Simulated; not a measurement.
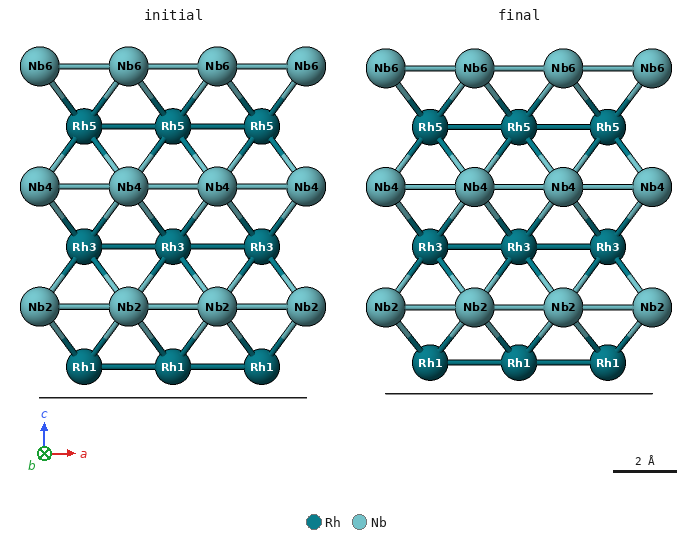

The structure of a slab of composition NbRh (cut from the P4/mmm phase) before (left) and after (right) a relaxation, at one scale.

The picture is a ball-and-stick view of the 3 × 2 repeat of the cell, outlined in the plane, without the vacuum, seen along the b axis.

Case: (0 0 1) slab, atoms relaxed. The slab is the (0 0 1) face of NbRh.

The calculation used an electronic-structure code, DFT PBE, scalar-relativistic, plane waves, PAW. Set-up: plane-wave cutoff 420 eV; k-point mesh 12 × 12 × 1; occupations gaussian; smearing width 0.1 eV; no spin polarisation; dipole correction; atoms relaxed in a fixed cell; force threshold 0.02 eV/Å; at most 60 steps.

> What changed between the two?

Over 3 accepted moves (4 points after the start) the energy falls by 92.4 meV per cell of the calculation. Largest force component: 1 eV/Å at the start, 0.013 eV/Å at the end. 1 step only repeated the SCF at the same geometry. The largest move relative to the layer's centre is that of Rh1, 0.13 Å along the normal (+c). Largest moves by element: Rh 0.13 Å, Nb 0.06 Å. The cell doesn't change. Among the contacts that change: Rh1–Nb2 2.802 → 2.696 Å, Rh5–Nb6 2.802 → 2.773 Å, Nb2–Rh3 2.802 → 2.814 Å.

Timing: the PBE relaxation behind this (6 atoms in its input) took 2.6 min on one thread (processor not recorded). Command: `dft run input.yaml --threads 1 --pin off --max-ram 3072MiB --backend cpu --events-out ev --progress --plain --runs-dir out`. The program was a development build.
